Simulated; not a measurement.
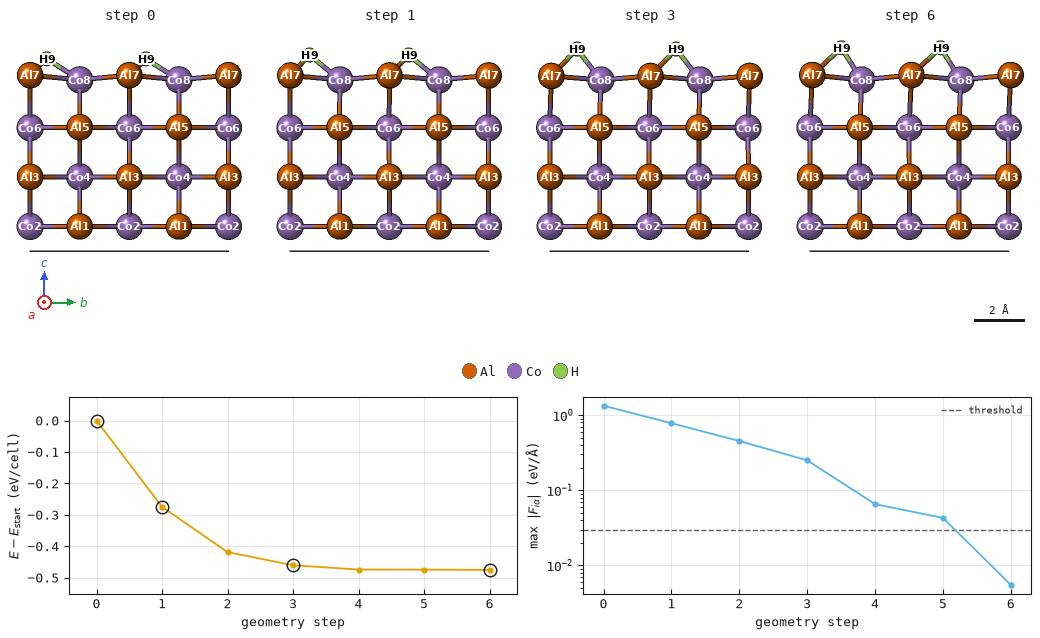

Frames of a constrained relaxation of a slab of composition Al$_{4}$Co$_{4}$H (cut from the Pm-3m phase), marked on the history of the run. The picture is a ball-and-stick view of the 2 × 2 repeat of the cell, outlined in the plane, without the vacuum, seen along the a axis.

Case: H put at a hollow Al-Co-Al site. The slab is the (1 1 0) face of AlCo with H on it. 4 atoms are held fixed.

Level of theory: DFT PBEsol, scalar-relativistic, plane waves, PAW. (plane-wave cutoff 420 eV; k-point mesh 10 × 7 × 1; occupations gaussian; smearing width 0.1 eV; no spin polarisation; dipole correction; atoms relaxed in a fixed cell; force threshold 0.03 eV/Å; at most 70 steps)

What happens along the run?

The largest move is that of H9, 0.74 Å at 53° to the normal (+c side). By element the largest moves are H 0.74 Å, Al 0.09 Å, Co 0.08 Å. The lattice vectors keep their values. Some distances before and after: Al7–H9 1.694 → 2.136 Å, Co8–H9 1.577 → 1.532 Å, Al7–Co8 2.451 → 2.459 Å, Al5–Co6 2.444 → 2.452 Å. Bond angles that change, for instance: Co6–Al7–Co8 104.9° → 102.7°, Co6–Al7–Co8 67.5° → 65.4°. Over 6 geometry steps the energy falls by 0.475 eV per cell of the calculation. Largest force component left free by the constraints: 1.3 eV/Å at the start, 0.0055 eV/Å at the end. The run took 4.5 min on 2 threads of Intel(R) Xeon(R) Processor @ 2.50GHz (Skylake/Cascade Lake), on a shared host, peak memory 0.67 GiB. From step 0 to 1: H9 moves most (0.19 Å), energy −0.274 eV per cell of the calculation. From step 1 to 3: H9 moves most (0.38 Å), energy −0.186 eV per cell of the calculation. From step 3 to 6: H9 moves most (0.18 Å), energy −15.0 meV per cell of the calculation.

Limits of the set-up: the periodic images lie only 2.8 Å apart, so the values are limited by the cell's size; an element that often carries a moment was run without spin polarisation.
